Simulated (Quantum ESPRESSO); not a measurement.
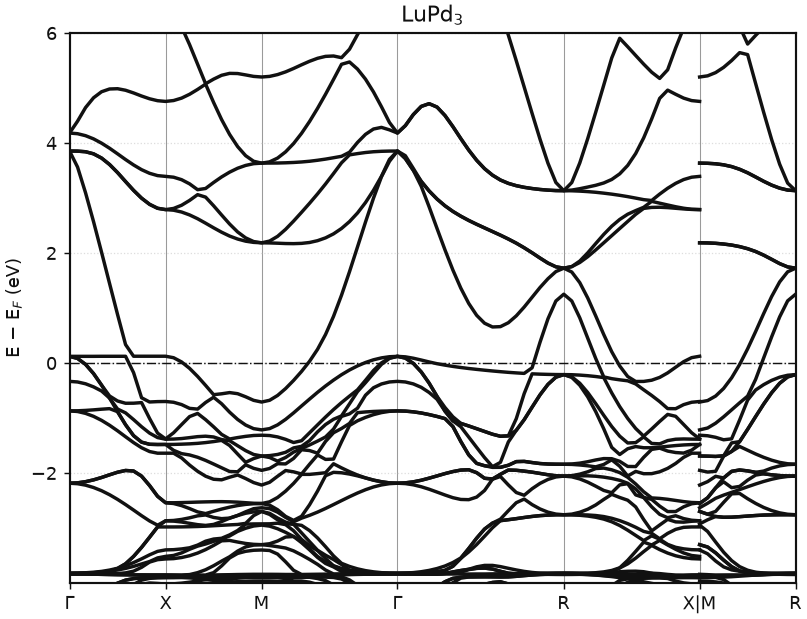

Band structure. Energies are counted from the Fermi level.

System: LuPd3, space group Pm-3m (No. 221), 4 atoms in the cell.

Space group Pm-3m (No. 221). a = 4.029 Å, b = 4.029 Å, c = 4.029 Å, α = 90.00°, β = 90.00°, γ = 90.00°
```tsv
atom	site	symmetry	x	y	z
Lu	1a	m-3m	0.0000	0.0000	0.0000
Pd	3c	4/mm.m	0.5000	0.5000	0.0000
```

Level of theory: PBE, JTH 2.0 PBE, no spin polarisation, no spin-orbit coupling, 5×5×5 k mesh, 490 eV cutoff, Fermi-Dirac smearing of 0.05 eV; code Quantum ESPRESSO 7.5.

Does this material conduct, going by its bands?

A metal: bands cross the Fermi level along this path.

Which levels at Γ lie nearest to the Fermi level?

At Γ the nearest levels lie 0.33 eV below and 0.12 eV above the Fermi level.

The k mesh is coarse. Spin-orbit coupling is left out, which matters for Lu. Semilocal functionals put the filled 4f levels of Lu too high. The cell is at 11 GPa in this functional. Bands are joined in order of energy, so crossings between the computed points show as kinks or gaps.

Timing: the Quantum ESPRESSO run behind this (4 atoms in its input) took 14 min (wall time) on one thread of Intel Xeon Platinum 8488C (Sapphire Rapids). The host was shared with other jobs.
